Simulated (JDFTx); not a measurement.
## RbCl: 7 runs along one coordinate

System: RbCl (Fm-3m, 2 atoms in the cell).
Method: Kohn-Sham DFT of a periodic cell, PBEsol with D3(BJ), PseudoDojo-SR-PBEsol-0.4.1-standard, no spin polarisation (JDFTx 1.7.0 (patched build)).

The 7 runs differ only in the geometry, by an even scaling of the cell at fixed fractional positions. The structure derives from an entry of the Crystallography Open Database.

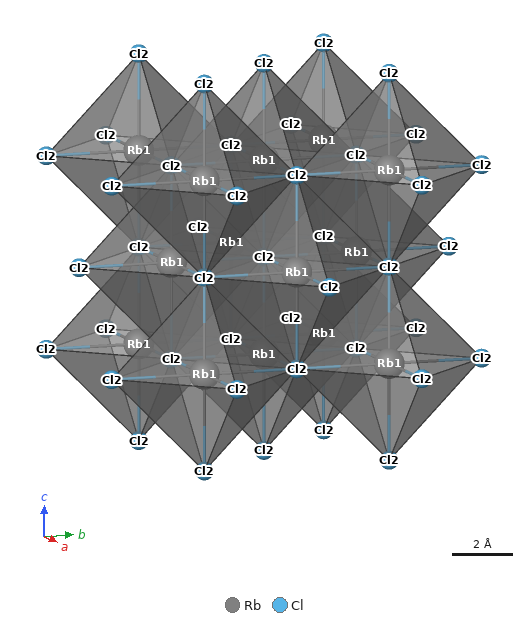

Figure 1. The structure of run 4 (polyhedral view of the cell 4 times as large as that of the calculation, set on its symmetry axes, seen slightly off an axis; polyhedra are completed across the faces of the cell; atoms are numbered from 1 in the order of the input). An atom can appear more than once, as a periodic image.

## Input of run 4
```
include RbCl.lattice
coords-type Lattice
include RbCl.ionpos

ion-species pseudo/Rb.upf
ion-species pseudo/Cl.upf
elec-cutoff 29 232
elec-ex-corr gga-PBEsol
van-der-waals D3BJ
kpoint-folding 7 7 7
elec-smearing Fermi 0.0018374661
elec-n-bands 14
electronic-SCF nIterations 100 energyDiffThreshold 1e-09
electronic-minimize nIterations 30 energyDiffThreshold 1e-7
forces-output-coords Cartesian

dump-name run.$VAR
dump End Ecomponents EigStats BandEigs Kpoints Forces Stress ElecDensity Dtot KEdensity
```

## File RbCl.lattice of run 4
```
lattice \
    0.0000000000     6.1869633320     6.1869633320 \
    6.1869633320     0.0000000000     6.1869633320 \
    6.1869633320     6.1869633320     0.0000000000
```

## File RbCl.ionpos of run 4
```
ion Rb     0.0000000000     0.0000000000     0.0000000000 1
ion Cl     0.5000000000     0.5000000000     0.5000000000 1
```

Command:
```bash
jdftx -c 1 -i RbCl.in -o RbCl.out
```

Lattice vectors (Å) and fractional positions of run 4:
```
   0.000000    3.274000    3.274000
   3.274000    0.000000    3.274000
   3.274000    3.274000    0.000000
Rb  0.000000  0.000000  0.000000
Cl  0.500000  0.500000  0.500000
```

Run 3 differs from it as follows:
```diff
-    0.0000000000     6.1869633320     6.1869633320 \
-    6.1869633320     0.0000000000     6.1869633320 \
-    6.1869633320     6.1869633320     0.0000000000
+    0.0000000000     6.1454388371     6.1454388371 \
+    6.1454388371     0.0000000000     6.1454388371 \
+    6.1454388371     6.1454388371     0.0000000000
```

## Results, with one run withheld

```csv
run,volume per atom (Å³),"free energy per atom, from the lowest run given (meV)",pressure (GPa),gap on the mesh (eV)
1,32.989,0.00,0.08,5.08
2,33.690,0.47,−0.32,5.01
3,34.392,?,?,?
4,35.094,6.13,−0.98,4.89
5,35.796,10.95,−1.25,4.83
6,36.498,16.88,−1.48,4.78
7,37.200,23.77,−1.69,4.72
```

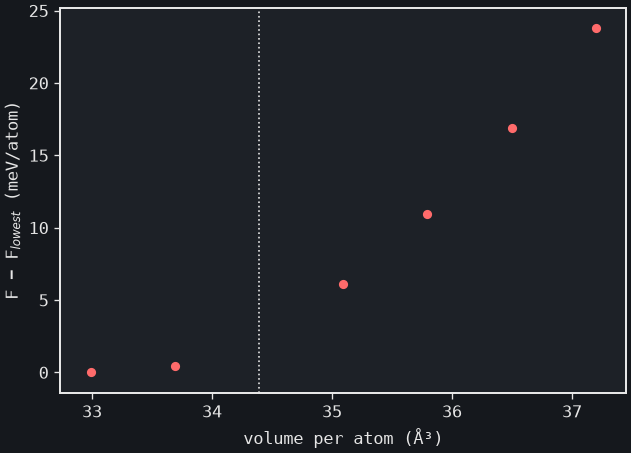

Figure 2. Free energy per atom of the runs given; the dotted line marks run 3.

Fit the runs given and predict run 3.

A cubic polynomial in V^(−2/3) (the Birch–Murnaghan form), fitted to the 6 runs given, misses them by under 0.01 meV per atom. With x = V^(−2/3) − 0.09318 Å⁻², it reads F = 6.5177 − 3488.5 x + 4.5236e+05 x² + 2.9381e+06 x³ (meV per atom). At run 3 it gives 2.58 meV per atom, and the run itself gives 2.58. The slope of the fit gives a pressure −dF/dV of −0.65 GPa there, and the run prints −0.67 GPa. The fit has its minimum at 33.152 Å³ per atom, where V d²F/dV² gives 19.6 GPa: the bulk modulus at this level, since symmetry fixes the shape and the positions. The gap on the mesh goes, without turning, from 5.08 eV in run 1 to 4.72 eV in run 7; run 3 has 4.95 eV. These are gaps of this functional on this mesh, which can miss the band edges; they aren't the measured gap.

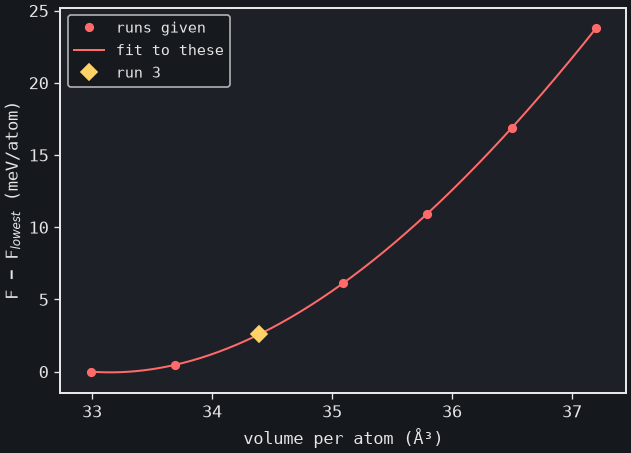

Figure 3. The fit and the withheld run.

## Some lines of the output (run 3)
```
[...]
unit cell volume = 464.182
     Etot =      -39.4878897750632518
        F =      -39.4878897750632518
	HOMO-LUMO gap: +0.181922
	Optical gap  : +0.181922 at state 0 ( [ +0.000000 +0.000000 +0.000000 ] spin 0 )
```

Notes on the run: WARNING: large normalization error in atomic orbital 2s (integral: 0.976098).

Cost: 7 timed runs behind this (PBEsol+D3(BJ) equation of state; inputs of 2 atoms) needed 43 to 50 s of wall time each (median 45 s), on one thread of Intel Xeon Platinum 8375C (Ice Lake). The hosts were shared with other jobs.
